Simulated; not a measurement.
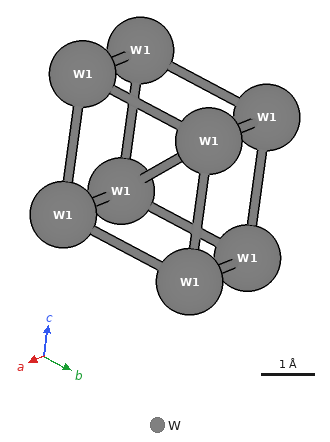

Fig. 1: The input geometry of the first run (ball-and-stick view of the cell of the calculation, seen slightly off an axis; atoms are numbered from 1 in the order of the input).

**W: a changed input and its effect**

System: W (Im-3m, 1 atom in the cell).
Method of the first run: DFT PBE, scalar-relativistic, plane waves, PAW, no spin polarisation.

The structure derives from an entry of the Crystallography Open Database. Text and figures count atoms from 1; the logs count them from 0 in places.

Input, the first run:
```yaml
crystal:
  lattice:
    - [-1.560801695, 1.560801695, 1.560801695]
    - [1.560801695, -1.560801695, 1.560801695]
    - [1.560801695, 1.560801695, -1.560801695]
  atoms:
    - { symbol: W, position: [0.0, 0.0, 0.0] }
basis:
  ecutwfc: 420
kpoints:
  mp_grid: { grid: [18, 18, 18] }
hamiltonian:
  xc: pbe
scf:
  occupations: { method: gaussian, width: 0.1 }
output:
  forces: true
  stress: true
  eigenvalues: true
```

Launched with:
```bash
dft run input.yaml --threads 1 --pin off --max-ram 1331MiB --backend cpu --events-out ev --progress --plain --runs-dir out
```

Hardware: 1 thread of an x86-64 CPU, shared host.

Output, shortened to warnings, some set-up lines, iterations and results (the first run):
```
Basis set: ecut = 420 eV, 321 PW (Γ), exchange–correlation on 40×40×40 points (8 copies of the dense FFT grid, shifted against one another)
Symmetry: 48 space group operations
k-points: 195 of 5832
Initial density: superposition of atomic densities (neutral atoms: chi_scale 0, normalization atom), corrected by the library's trained network
[...]
SCF iter   1: F=—  HF=-10384.764014 eV  |F-HF|=—  |Δ(HF+E_count)|=         —  Δρ=1.73e-3  dr2=1.31e-4  ethr=1.77e-3  ⟨swp⟩=5.0  Hψ=11276  notcnv=0
SCF iter   2: F=—  HF=-10384.763767 eV  |F-HF|=—  |Δ(HF+E_count)|=   2.47e-4  Δρ=9.05e-4  dr2=3.54e-5  ethr=9.36e-7  ⟨swp⟩=2.4  Hψ=4976  notcnv=0
SCF iter   3: F=—  HF=-10384.763797 eV  |F-HF|=—  |Δ(HF+E_count)|=   2.94e-5  Δρ=2.62e-4  dr2=8.43e-6  ethr=2.53e-7  ⟨swp⟩=2.0  Hψ=3482  notcnv=0
SCF iter   4: F=—  HF=-10384.763794 eV  |F-HF|=—  |Δ(HF+E_count)|=   2.35e-6  Δρ=1.80e-4  dr2=3.77e-6  ethr=6.02e-8  ⟨swp⟩=1.0  Hψ=2130  notcnv=0
SCF iter   5: F=—  HF=-10384.763793 eV  |F-HF|=—  |Δ(HF+E_count)|=   1.58e-6  Δρ=6.73e-5  dr2=5.46e-7  ethr=2.69e-8  ⟨swp⟩=2.9  Hψ=3390  notcnv=0
SCF iter   6: F=-10384.763792 eV  HF=-10384.763792 eV  |F-HF|=1.74e-8  |Δ(HF+E_count)|=   2.56e-7  Δρ=1.32e-5  dr2=2.07e-8  ethr=7.14e-10  ⟨swp⟩=3.2  Hψ=8632  notcnv=0
SCF 1 converged in 6 iterations: F = -10384.763792 eV  dr2 = 2.07e-8
SCF converged after 6 iterations
Free energy (F): -10384.763792 eV
Harris-Foulkes:  -10384.763792 eV  (|F-HF|=1.74e-8)
Internal energy: -10384.760375 eV  (E = F + TS)
E sigma→0 (E₀):  -10384.762084 eV
Entropy (-TS):   -0.003417 eV (-3.417 meV/atom)
Fermi energy:    23.692211 eV
--- Per-component energies (eV) ---
  E_band       = -66.724356
  E_kinetic    = 452.640615
  E_local      = -569.755152  (includes V_loc(G=0)·N_el)
  E_nonlocal   = 0.564120
  E_hartree    = 207.520684
  E_xc         = -267.892651
  E_vxc        = -240.050546  (∫ρ·V_xc dr)
  E_paw        = -8562.670636  (= ΣΔE_a)
  E_vpaw       = -125.168692  (= ΣTr[D̂ρ^β])
  E_aug_tail   = -0.000061  (compensation charges beyond the density's cutoff)
  E_ewald      = -1645.167295
  E_smearing   = -0.003417  (= −TS)
  E_closure    = -0.000000  (closes the sum)
  Σ components = -10384.763792   (vs F -10384.763792, Δ=0.00e0)
--- Forces (eV/Å), atoms counted from 1 ---
  atom   1  W      0.00000000     0.00000000    -0.00000000
  max |Σ_I F_I| component: 9.04e-32 eV/Å
--- Stress (GPa, compression-positive) ---
       20.423669       0.000000      -0.000000
       -0.000000      20.423669       0.000000
        0.000000      -0.000000      20.423669
  P = ⅓ Tr σ = 20.4237 GPa (204.237 kbar)
```

The input of the second run differs as follows (lines with − go, lines with + come):
```diff
-    - [-1.560801695, 1.560801695, 1.560801695]
-    - [1.560801695, -1.560801695, 1.560801695]
-    - [1.560801695, 1.560801695, -1.560801695]
+    - [-1.55129776, 1.55129776, 1.55129776]
+    - [1.55129776, -1.55129776, 1.55129776]
+    - [1.55129776, 1.55129776, -1.55129776]
-  xc: pbe
+  xc: pbesol
+  populations: true
```

How does the second run compare with the first run?

The total energies belong to different methods, so their difference says nothing on which is more stable or more accurate. The pressure goes from 20.42 to 17.92 GPa. The volume per atom goes from 15.21 to 14.93 Å³. The functional changes from PBE to PBEsol. The number of SCF iterations is the same.

Output, shortened to warnings, some set-up lines, iterations and results (the second run):
```
Basis set: ecut = 420 eV, 321 PW (Γ), exchange–correlation on 36×36×36 points (8 copies of the dense FFT grid, shifted against one another)
Symmetry: 48 space group operations
k-points: 195 of 5832
Initial density: superposition of atomic densities (neutral atoms: chi_scale 0, normalization atom), corrected by the library's trained network
[...]
SCF iter   1: F=—  HF=-10256.521894 eV  |F-HF|=—  |Δ(HF+E_count)|=         —  Δρ=2.10e-3  dr2=1.29e-4  ethr=1.77e-3  ⟨swp⟩=5.0  Hψ=11297  notcnv=0
SCF iter   2: F=—  HF=-10256.521738 eV  |F-HF|=—  |Δ(HF+E_count)|=   1.57e-4  Δρ=1.10e-3  dr2=3.65e-5  ethr=9.23e-7  ⟨swp⟩=2.1  Hψ=4835  notcnv=0
SCF iter   3: F=—  HF=-10256.521773 eV  |F-HF|=—  |Δ(HF+E_count)|=   3.53e-5  Δρ=2.77e-4  dr2=5.03e-6  ethr=2.61e-7  ⟨swp⟩=2.1  Hψ=3277  notcnv=0
SCF iter   4: F=—  HF=-10256.521773 eV  |F-HF|=—  |Δ(HF+E_count)|=   2.65e-7  Δρ=7.71e-5  dr2=6.32e-7  ethr=3.59e-8  ⟨swp⟩=2.3  Hψ=2670  notcnv=0
SCF iter   5: F=-10256.521773 eV  HF=-10256.521773 eV  |F-HF|=6.87e-8  |Δ(HF+E_count)|=   2.81e-7  Δρ=2.56e-5  dr2=8.07e-8  ethr=4.51e-9  ⟨swp⟩=2.0  Hψ=3504  notcnv=0
SCF iter   6: F=-10256.521773 eV  HF=-10256.521773 eV  |F-HF|=7.04e-9  |Δ(HF+E_count)|=   3.53e-8  Δρ=8.28e-6  dr2=8.32e-9  ethr=5.77e-10  ⟨swp⟩=2.2  Hψ=7938  notcnv=0
SCF 1 converged in 6 iterations: F = -10256.521773 eV  dr2 = 8.32e-9
SCF converged after 6 iterations
Free energy (F): -10256.521773 eV
Harris-Foulkes:  -10256.521773 eV  (|F-HF|=7.04e-9)
Internal energy: -10256.518102 eV  (E = F + TS)
E sigma→0 (E₀):  -10256.519938 eV
Entropy (-TS):   -0.003671 eV (-3.671 meV/atom)
Fermi energy:    24.001489 eV
--- Per-component energies (eV) ---
  E_band       = -62.357237
  E_kinetic    = 453.470034
  E_local      = -559.546792  (includes V_loc(G=0)·N_el)
  E_nonlocal   = 3.310800
  E_hartree    = 203.987704
  E_xc         = -266.377972
  E_vxc        = -240.134979  (∫ρ·V_xc dr)
  E_paw        = -8436.337290  (= ΣΔE_a)
  E_vpaw       = -127.429120  (= ΣTr[D̂ρ^β])
  E_aug_tail   = -0.000061  (compensation charges beyond the density's cutoff)
  E_ewald      = -1655.246316
  E_core_change = 0.221792  (= ΣΔE_core)
  E_smearing   = -0.003671  (= −TS)
  E_closure    = 0.000000  (closes the sum)
  Σ components = -10256.521773   (vs F -10256.521773, Δ=0.00e0)
--- Forces (eV/Å), atoms counted from 1 ---
  atom   1  W      0.00000000    -0.00000000    -0.00000000
  max |Σ_I F_I| component: 4.93e-31 eV/Å
--- Stress (GPa, compression-positive) ---
       17.921885      -0.000000       0.000000
       -0.000000      17.921885       0.000000
       -0.000000      -0.000000      17.921885
  P = ⅓ Tr σ = 17.9219 GPa (179.219 kbar)
--- Löwdin populations: 1 site ---
  site symbol       q [e]
     0      W     13.8690
  spilling = 0.009359 (of n_electrons = 14.000000)
```

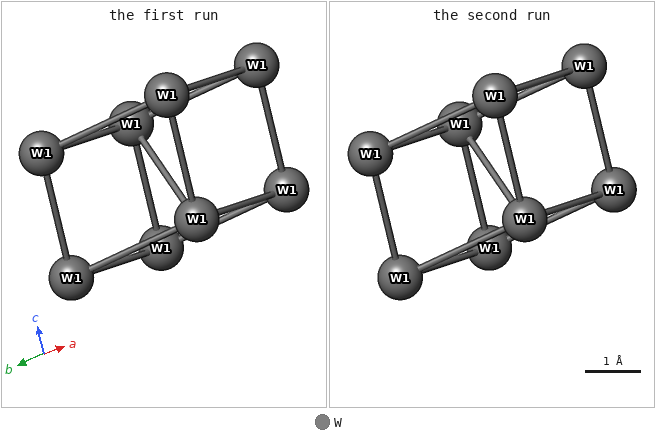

Fig. 2: The two input geometries at one scale (ball-and-stick view of the cell of the calculation, seen at an oblique angle). The atoms keep their places relative to the cell (all moves are under 0.005 Å). The volume changes by −1.8 %, with a = b = c 2.703 → 2.687 Å (−0.6 %). Among the contacts that change: W1–W1 2.703 → 2.687 Å.

The two runs side by side:

```csv
quantity,the first run,the second run
outcome,converged,converged
free energy per atom (eV),−10384.7638,−10256.5218
"energy per atom, smearing taken to zero (eV)",−10384.7621,−10256.5199
gap on the mesh (eV),0.00,0.00
pressure (GPa),20.42,17.92
volume per atom (Å³),15.21,14.93
largest force (eV/Å),0.000,0.000
SCF iterations,6,6
irreducible k-points,195,195
plane waves at Γ,321,321
wall time (shared host),4.5 s,6.4 s
```

For both runs: Spin–orbit coupling is left out, which matters for W. For the first run: The cell is under a pressure of 20 GPa at this level, so it is not at its volume of zero pressure. For the second run: The cell is under a pressure of 17.9 GPa at this level, so it is not at its volume of zero pressure.
